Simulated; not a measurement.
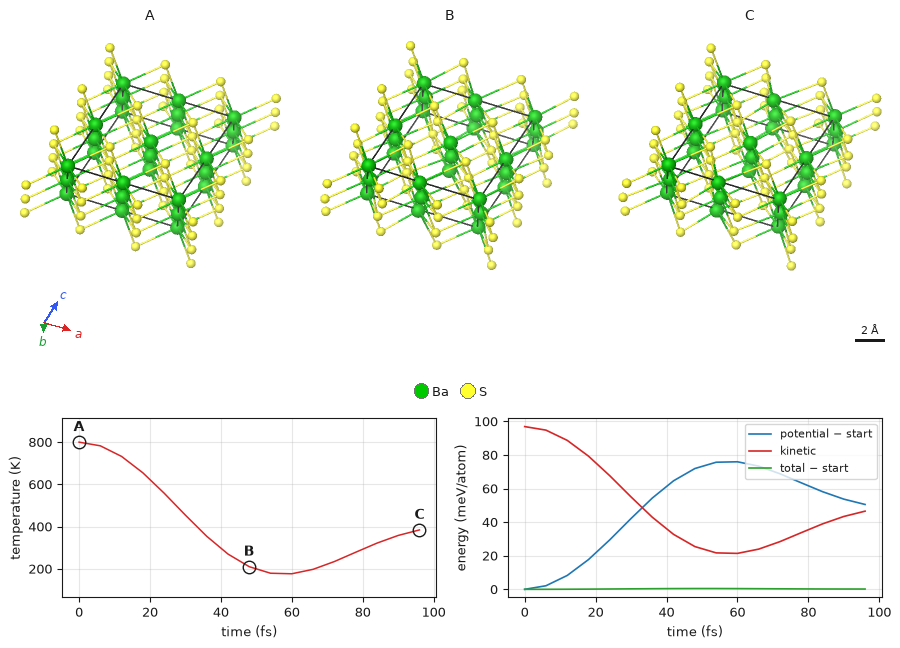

A Born-Oppenheimer molecular dynamics run of a 16-atom cell of BaS (set up in Fm-3m), 96 fs long. Frames (A at 0 fs, B at 48 fs, C at 96 fs) and the history of the run. The picture is a ball-and-stick view of the reduced simulation cell, seen from a free direction. Bonds to atoms that aren't drawn are left out. Lengths and directions refer to the drawn axes.

Method: DFT PBEsol, scalar-relativistic, plane waves, PAW. Run with plane-wave cutoff 420 eV; k-point mesh 2 × 2 × 2; Fermi-Dirac smearing 0.0689 eV; volume 1.02 times that of the reference cell; constant energy (NVE); velocities drawn for 800 K; time step 6 fs.

Describe the run.

Over the second half the temperature averages 260 K (spread ±74 K). The first frame carries almost no forces, so kinetic energy first flows into potential energy: the temperature drops from 800 to 177 K within 60 fs, and without a thermostat its mean stays below the start. The potential energy still changes at the end, so equilibrium isn't shown. The potential energy in the second half lies on average 65.8 meV per atom above the first frame. The mean pressure there is −0.8 GPa. Root-mean-square distances from the starting positions over the second half, with the common drift of all atoms taken out: S 0.22 Å, Ba 0.20 Å. The run lasts only 96 fs, too short to tell vibration from diffusion. The time step of 6 fs is long for the fastest vibrations here (lightest element sulfur).

Cost: 80 s on 4 threads of Intel(R) Xeon(R) Platinum 8175M CPU @ 2.50GHz (Skylake/Cascade Lake) (shared host), peak memory 1.3 GiB.
